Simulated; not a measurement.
Density-of-states calculation of EuGe$_{2}$ (part 2 of 2)

The same run, continued: EuGe$_{2}$ (3 atoms in the cell); DFT PBE0 form with exact-exchange fraction 0.3, scalar-relativistic, plane waves, PAW, spin-polarised; cutoff 420 eV, 6×6×4 k-mesh, Gaussian smearing of 0.05 eV, collinear spins. The structure derives from a Materials Project entry.

Geometry of the input (Å; fractional positions):
```
4.1249  0.0000  0.0000
-2.0624  3.5722  0.0000
0.0000  0.0000  4.7899
Eu 0.0000  0.0000  0.0000
Ge 0.6667  0.3333  0.5969
Ge 0.3333  0.6667  0.4031
```

### Log, continued
```
SCF iter   1: F=—  HF=-17361.082984 eV  |F-HF|=—  |Δ(HF+E_count)|=         —  Δρ=6.11e-4 (↑6.11e-4 ↓6.82e-5)  dr2=2.61e-4  dr2_m=6.62e-5  M=6.958 μB ∫|m|=7.150 μB  β_m=0.30  ethr=3.92e-5  ⟨swp⟩=2.9  Hψ=3721  notcnv=0
preconditioner: auto → none  [insulator: Δε(μ)=0.512 eV  Ē_g=14.666 eV  σ=0.050 eV  W_gap=1.00  n_scr=20 (ndim 8)  ℏωp=19.8 eV  f_vac=0.000  D(μ)=0.00/eV (n_scr^D=0)]
SCF iter   2: F=—  HF=-17361.082927 eV  |F-HF|=—  |Δ(HF+E_count)|=   5.75e-5  Δρ=4.64e-5 (↑4.64e-5 ↓1.86e-5)  dr2=6.28e-5  dr2_m=5.26e-7  M=6.958 μB ∫|m|=7.149 μB  β_m=0.55  ethr=4.03e-7  ⟨swp⟩=3.7  Hψ=3622  notcnv=0
SCF iter   3: F=-17361.083126 eV  HF=-17361.083141 eV  |F-HF|=1.53e-5  |Δ(HF+E_count)|=   2.14e-4  Δρ=1.93e-4 (↑1.93e-4 ↓2.00e-5)  dr2=2.62e-5  dr2_m=6.76e-6  M=6.958 μB ∫|m|=7.147 μB  ethr=2.78e-9  ⟨swp⟩=4.8  Hψ=5612  notcnv=0
SCF 4 stopped early in 3 iterations: F = -17361.083126 eV  dr2 = 2.62e-5
  Residual-converged pass: ⟨swp⟩=2.7  Hψ=2919  notcnv=0  max |occ|·‖R‖ = 6.7e-6 eV (tolerance 6.7e-6 eV)  dr2=2.62e-5  dr2_m=6.76e-6  dr2_onsite=1.51e-5  max |Δocc| = 8.9e-21
hybrid outer 4: dexx = +2.839e-4 eV, tail = 1.99e-4 eV, Δε = 4.23e-2 eV (about 1.40e-2 eV left of the loop's levels), ΔF = 2.82e-3 eV/Å (tail 1.51e-2)
Frozen-core exchange: fock
SCF iter   1: F=—  HF=-17361.081824 eV  |F-HF|=—  |Δ(HF+E_count)|=         —  Δρ=8.72e-5 (↑8.72e-5 ↓2.57e-5)  dr2=5.69e-5  dr2_m=1.44e-6  M=6.958 μB ∫|m|=7.145 μB  β_m=0.30  ethr=1.09e-6  ⟨swp⟩=3.5  Hψ=3768  notcnv=0
preconditioner: auto → none  [insulator: Δε(μ)=0.514 eV  Ē_g=14.661 eV  σ=0.050 eV  W_gap=1.00  n_scr=20 (ndim 8)  ℏωp=19.8 eV  f_vac=0.000  D(μ)=0.00/eV (n_scr^D=0)]
SCF iter   2: F=—  HF=-17361.081823 eV  |F-HF|=—  |Δ(HF+E_count)|=   1.29e-7  Δρ=2.06e-5 (↑2.06e-5 ↓1.87e-5)  dr2=5.30e-5  dr2_m=1.49e-7  M=6.958 μB ∫|m|=7.144 μB  β_m=0.42  ethr=9.49e-9  ⟨swp⟩=3.7  Hψ=3727  notcnv=0
SCF iter   3: F=—  HF=-17361.083155 eV  |F-HF|=—  |Δ(HF+E_count)|=   1.33e-3  Δρ=1.54e-5 (↑1.50e-5 ↓1.54e-5)  dr2=1.09e-6  dr2_m=5.06e-8  M=6.958 μB ∫|m|=7.144 μB  β_m=0.42  ethr=8.06e-10  ⟨swp⟩=4.3  Hψ=5604  notcnv=0  defer=1
SCF iter   4: F=—  HF=-17361.083154 eV  |F-HF|=—  |Δ(HF+E_count)|=   3.18e-7  Δρ=9.58e-6 (↑9.58e-6 ↓8.63e-6)  dr2=4.62e-7  dr2_m=4.34e-8  M=6.958 μB ∫|m|=7.144 μB  β_m=0.58  ethr=8.06e-10  ⟨swp⟩=3.3  Hψ=3670  notcnv=0
SCF iter   5: F=—  HF=-17361.083157 eV  |F-HF|=—  |Δ(HF+E_count)|=   3.18e-6  Δρ=6.37e-6 (↑6.37e-6 ↓5.50e-6)  dr2=5.71e-8  dr2_m=1.21e-8  M=6.958 μB ∫|m|=7.144 μB  β_m=0.58  ethr=4.79e-11  ⟨swp⟩=4.6  Hψ=5795  notcnv=0  defer=1
SCF iter   6: F=—  HF=-17361.083157 eV  |F-HF|=—  |Δ(HF+E_count)|=   1.98e-9  Δρ=2.22e-6 (↑2.22e-6 ↓1.58e-6)  dr2=1.26e-8  dr2_m=1.65e-9  M=6.958 μB ∫|m|=7.144 μB  β_m=0.67  ethr=4.79e-11  ⟨swp⟩=3.4  Hψ=3228  notcnv=0
SCF iter   7: F=—  HF=-17361.083157 eV  |F-HF|=—  |Δ(HF+E_count)|=   2.49e-9  Δρ=3.36e-7 (↑3.36e-7 ↓2.90e-7)  dr2=1.08e-8  dr2_m=4.18e-11  M=6.958 μB ∫|m|=7.144 μB  β_m=0.79  ethr=5.55e-12  ⟨swp⟩=3.8  Hψ=4041  notcnv=0
Mixer restart at iter 7: flushing history
SCF iter   8: F=—  HF=-17361.083157 eV  |F-HF|=—  |Δ(HF+E_count)|=   2.67e-8  Δρ=1.49e-6 (↑1.49e-6 ↓7.37e-7)  dr2=1.84e-9  dr2_m=5.24e-10  M=6.958 μB ∫|m|=7.144 μB  β_m=0.79  ethr=1.00e-12  ⟨swp⟩=5.0  Hψ=5064  notcnv=0
SCF iter   9: F=—  HF=-17361.083157 eV  |F-HF|=—  |Δ(HF+E_count)|=   1.43e-9  Δρ=1.04e-6 (↑1.04e-6 ↓3.71e-7)  dr2=1.36e-9  dr2_m=1.58e-10  M=6.958 μB ∫|m|=7.144 μB  β_m=0.67  ethr=1.00e-12  ⟨swp⟩=4.5  Hψ=4424  notcnv=0
SCF iter  10: F=—  HF=-17361.083157 eV  |F-HF|=—  |Δ(HF+E_count)|=  4.80e-10  Δρ=4.83e-7 (↑4.83e-7 ↓2.47e-7)  dr2=1.91e-10  dr2_m=6.73e-11  M=6.958 μB ∫|m|=7.144 μB  β_m=0.68  ethr=1.00e-12  ⟨swp⟩=4.0  Hψ=3720  notcnv=0
SCF iter  11: F=-17361.083157 eV  HF=-17361.083157 eV  |F-HF|=7.28e-12  |Δ(HF+E_count)|=  2.22e-10  Δρ=1.62e-7 (↑1.62e-7 ↓1.18e-7)  dr2=2.94e-11  dr2_m=1.03e-11  M=6.958 μB ∫|m|=7.144 μB  ethr=1.00e-12  ⟨swp⟩=3.0  Hψ=3243  notcnv=0
SCF 5 converged in 11 iterations: F = -17361.083157 eV  dr2 = 2.94e-11
  Residual-converged pass: ⟨swp⟩=3.2  Hψ=3508  notcnv=0  max |occ|·‖R‖ = 2.7e-7 eV (tolerance 2.7e-7 eV)  dr2=2.84e-11  dr2_m=1.05e-11  dr2_onsite=8.65e-12  max |Δocc| = 1.3e-22
hybrid outer 5: dexx = +4.827e-6 eV, tail = 4.05e-7 eV, Δε = 9.18e-3 eV (about 1.68e-3 eV left of the loop's levels), ΔF = 8.15e-4 eV/Å (tail 8.33e-4)
Frozen-core exchange: fock
SCF iter   1: F=—  HF=-17361.083157 eV  |F-HF|=—  |Δ(HF+E_count)|=         —  Δρ=5.79e-7 (↑5.79e-7 ↓2.72e-7)  dr2=1.83e-10  dr2_m=3.70e-11  M=6.958 μB ∫|m|=7.144 μB  β_m=0.30  ethr=3.71e-10  ⟨swp⟩=5.9  Hψ=4457  notcnv=0
preconditioner: auto → none  [insulator: Δε(μ)=0.515 eV  Ē_g=14.662 eV  σ=0.050 eV  W_gap=1.00  n_scr=20 (ndim 8)  ℏωp=19.8 eV  f_vac=0.000  D(μ)=0.00/eV (n_scr^D=0)]
SCF iter   2: F=-17361.083157 eV  HF=-17361.083157 eV  |F-HF|=7.28e-12  |Δ(HF+E_count)|=  5.35e-10  Δρ=4.39e-7 (↑4.39e-7 ↓2.20e-7)  dr2=7.97e-11  dr2_m=2.44e-11  M=6.958 μB ∫|m|=7.144 μB  ethr=1.00e-12  ⟨swp⟩=4.1  Hψ=4321  notcnv=0
SCF 6 converged in 2 iterations: F = -17361.083157 eV  dr2 = 7.97e-11
  Residual-converged pass: ⟨swp⟩=3.0  Hψ=3324  notcnv=0  max |occ|·‖R‖ = 2.7e-7 eV (tolerance 2.7e-7 eV)  dr2=8.10e-11  dr2_m=2.42e-11  dr2_onsite=1.83e-11  max |Δocc| = 4.8e-23
```

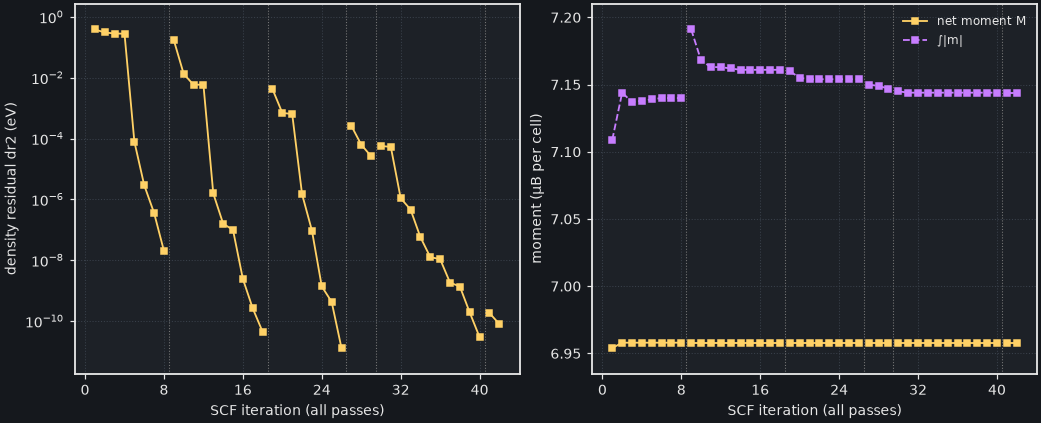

Figure 1. Convergence of the self-consistent field: density residual dr2 and magnetic moment against the SCF iteration. Each stretch between dotted lines is one SCF of the hybrid functional between two exact rebuilds of the exchange operator by the outer loop. Early passes are stopped at a loose threshold. The 6 passes take 2 to 11 iterations each, 42 in all. The net moment stays at 7.0 μB per cell.

```
hybrid outer 6: dexx = +3.916e-10 eV, tail = 2.59e-10 eV, Δε = 9.99e-5 eV (about 1.96e-5 eV left of the loop's levels), ΔF = 4.70e-5 eV/Å (tail 3.76e-5)
this state was not tested for a lower state beside it, because the functional holds exact exchange (a hybrid, or Hartree-Fock), whose exchange loop this test does not read (fock_operator); the stability check (scf.self_checks: high) cannot read this state: a pseudopotential is PAW: the check reads norm-conserving sets alone
hybrid SCF converged: 6 outer / 42 inner (+0 warm-up), last move |dexx| = 3.92e-10 eV, tail = 2.59e-10 eV
Magnetization: 6.9583 μB (25.9792 up, 19.0208 down)
Absolute magnetization: 7.1436 μB (∫|ρ↑−ρ↓|, with the PAW one-centre terms)
Spin contamination: 0.0480 ħ² per cell (⟨S²⟩ above its minimum at these occupations)
Per-site moments (μB) at R_I (Å): [(6.905510813608933, 1.2646279395628515), (-0.03117115044360178, 1.054403423053395), (-0.031171150443601456, 1.054403423053395)]
Free energy (F): -17361.083157 eV
Frozen-core exchange: fock
Harris-Foulkes:  -17361.083157 eV  (|F-HF|=7.28e-12)
Internal energy: -17361.083157 eV  (E = F + TS)
E sigma→0 (E₀):  -17361.083157 eV
Fermi energy:    11.585144 eV
--- Per-component energies (eV) ---
  E_band       = -358.010080
  E_kinetic    = 569.307736
  E_local      = -6451.695785  (includes V_loc(G=0)·N_el)
  E_nonlocal   = 1320.842250
  E_hartree    = 2772.710537
  E_xc         = -237.878679
  E_vxc        = -240.948215  (∫ρ·V_xc dr)
  E_exx        = -215.628430  (= α·E_x^exact, valence–valence)
  E_paw        = -10308.293922  (= ΣΔE_a)
  E_vpaw       = -669.680895  (= ΣTr[D̂ρ^β])
  E_aug_tail   = 0.000655  (compensation charges beyond the density's cutoff)
  E_ewald      = -4809.777595
  E_core_change = -0.669925  (= ΣΔE_core)
  E_smearing   = -0.000000  (= −TS)
  E_closure    = 0.000000  (closes the sum)
  Σ components = -17361.083157   (vs F -17361.083157, Δ=0.00e0)
--- Forces (eV/Å), atoms counted from 1 ---
  atom   1  Eu    -0.00000000     0.00000000     0.00000000
  atom   2  Ge     0.00000000     0.00000000    -0.00905305
  atom   3  Ge     0.00000000     0.00000000     0.00905305
  max |Σ_I F_I| component: 4.63e-18 eV/Å
--- Stress (GPa, compression-positive) ---
        1.007768       0.000000      -0.000000
        0.000000       1.007768       0.000000
       -0.000000       0.000000       3.042208
  P = ⅓ Tr σ = 1.6859 GPa (16.859 kbar)
--- Band table (eV; the first three rows and the last of 48) ---
  k-point 0 ↑: bands = ["-32.9068", "-17.9318", "-17.9318", "-17.8675", "-17.8675", "-17.7738", "-17.7685", "-17.7332", "-17.7332", "-17.7153", "-17.7153", "-10.5589", "-10.2621", "-10.2621", "-2.6579", "5.8669", "8.8318", "8.8835", "8.8835", "8.9610", "9.0133", "9.0133", "9.0215", "9.0215", "9.1727", "9.2498", "12.2560", "14.8489", "14.8489", "15.6634", "15.9355", "15.9355", "16.4351", "16.4351", "18.8324", "20.8942", "20.8942", "21.2499"]
  k-point 1 ↑: bands = ["-32.9063", "-17.9324", "-17.9324", "-17.8677", "-17.8677", "-17.7736", "-17.7680", "-17.7331", "-17.7331", "-17.7149", "-17.7149", "-10.6173", "-10.2594", "-10.2594", "-2.3287", "4.5685", "8.6835", "8.6835", "8.7859", "8.9921", "9.0502", "9.0502", "9.1744", "9.5802", "9.5802", "10.5075", "12.7683", "13.2965", "13.2965", "15.2449", "15.2449", "15.9107", "18.2566", "18.3227", "18.3227", "21.5556", "22.6770", "22.6770"]
  k-point 2 ↑: bands = ["-32.9057", "-17.9330", "-17.9330", "-17.8679", "-17.8679", "-17.7734", "-17.7675", "-17.7329", "-17.7329", "-17.7144", "-17.7144", "-10.6740", "-10.2571", "-10.2571", "-1.9427", "3.5900", "8.6194", "8.6194", "8.8361", "8.9950", "9.0833", "9.0833", "9.1761", "10.2319", "10.2319", "11.0368", "12.2561", "12.2561", "14.2107", "14.4267", "14.4267", "14.7520", "19.2688", "20.7680", "20.8945", "20.8945", "22.3844", "23.0790"]
  k-point 23 ↓: bands = ["-29.4903", "-17.9667", "-17.8715", "-17.8715", "-17.8202", "-17.8202", "-17.7985", "-17.7948", "-17.7229", "-17.7229", "-17.7042", "-8.0076", "-7.9385", "-7.9385", "0.6859", "0.6859", "6.3454", "8.1886", "8.1886", "13.8421", "15.8196", "15.8196", "17.8678", "18.0308", "18.0308", "18.8450", "19.6784", "19.6784", "21.5705", "21.5705", "21.8719", "21.8826", "22.1008", "22.1636", "22.1636", "23.9408", "23.9408", "25.2568"]
--- Löwdin populations: 3 sites ---
  site symbol       q [e]    m [muB]
     0     Eu     16.8514     7.0762
     1     Ge     14.0527    -0.0597
     2     Ge     14.0527    -0.0597
  spilling = 0.000960 (of n_electrons = 45.000000)
--- Occupation matrices: 1 shell (Löwdin-built; ε = 2.00e-2, provisional) ---
  Eu0 f_4F: site group D3d (-3m)
  Eu0 f_4F up     Tr n = 6.9682  λ = 0.993 0.993 0.995 0.997 0.997 0.997 0.997  [7× z3 0.14 (T1u 0.43) Eu(0.57)]
  Eu0 f_4F dn     Tr n = 0.0228  λ = 0.001 0.001 0.002 0.002 0.005 0.005 0.006  [7× z3 0.14 (T1u 0.43) Eu(0.57)]
  Tr n, λ and their labels are of the run-group-symmetrised matrices; stabiliser: 12 of 24 elements of G0×{1,Θ} (closed), max defect 5.9e-15 at τ = 4.2e-3
```

### File populations.tsv
```
# site	symbol	l	j	q_up	q_dn
# orbitals = lowdin
# n_electrons = 45.000000
# spilling = 0.000960
# projection_atom_Eu: [Kr 4d10] 4f7 5s2 5p6 5d0 6s2
0	Eu	0_5S	-	0.969678	0.973271
0	Eu	0_6S	-	0.178093	0.164621
0	Eu	1_5P	-	2.982249	2.971662
0	Eu	2_5D	-	0.865556	0.755286
0	Eu	3_4F	-	6.968236	0.022762
1	Ge	0_4S	-	0.648756	0.659547
1	Ge	1_4P	-	1.349255	1.398206
1	Ge	2_3D	-	4.998501	4.998427
2	Ge	0_4S	-	0.648756	0.659547
2	Ge	1_4P	-	1.349255	1.398206
2	Ge	2_3D	-	4.998501	4.998427
```

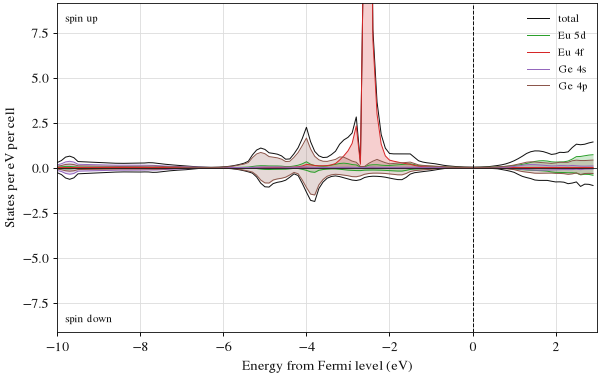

Figure 2. Density of states (projected on Löwdin-orthogonalised atomic shells), with energies from the Fermi level.

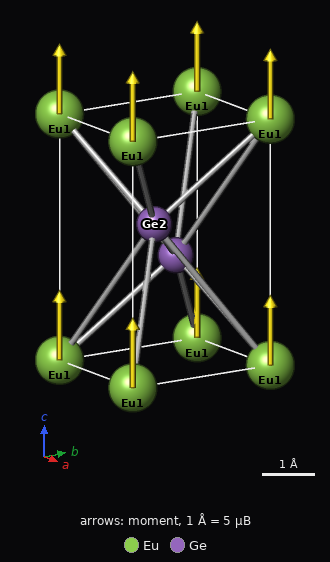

Figure 3. Magnetic moments of the sites as yellow arrows (ball-and-stick view of the cell of the calculation, seen slightly off an axis; atoms are numbered from 1 in the order of the input); small moments hardly show. The run is collinear, so the axis drawn is arbitrary. Site moments: Eu1 (6.91 μB). They are counted near the atoms and needn't add up to the moment of the cell.

### Summary

- outcome: converged
- space group (tolerance 0.01 Å): P-3m1 (164)
- electrons treated: 45
- free energy: −17361.0832 eV
- Fermi energy: 11.585 eV
- gap on the k-point mesh: none (metallic)
- net moment of the cell: 6.96 μB
- integrated absolute moment: 7.14 μB
- pressure: 1.69 GPa
- largest force (length of the vector): 0.009 eV/Å
- wall time: 97 s (CPU time 5.9 min)
- peak memory: 2.2 GiB

Warnings of the run: no lower state was ruled out; the exchange loop's threshold is looser than advised for the stress; the SCF threshold is looser than advised for the printed stress.

Hardware: 4 threads of Arm Neoverse V1. The host was shared with other jobs. The program was a development build.
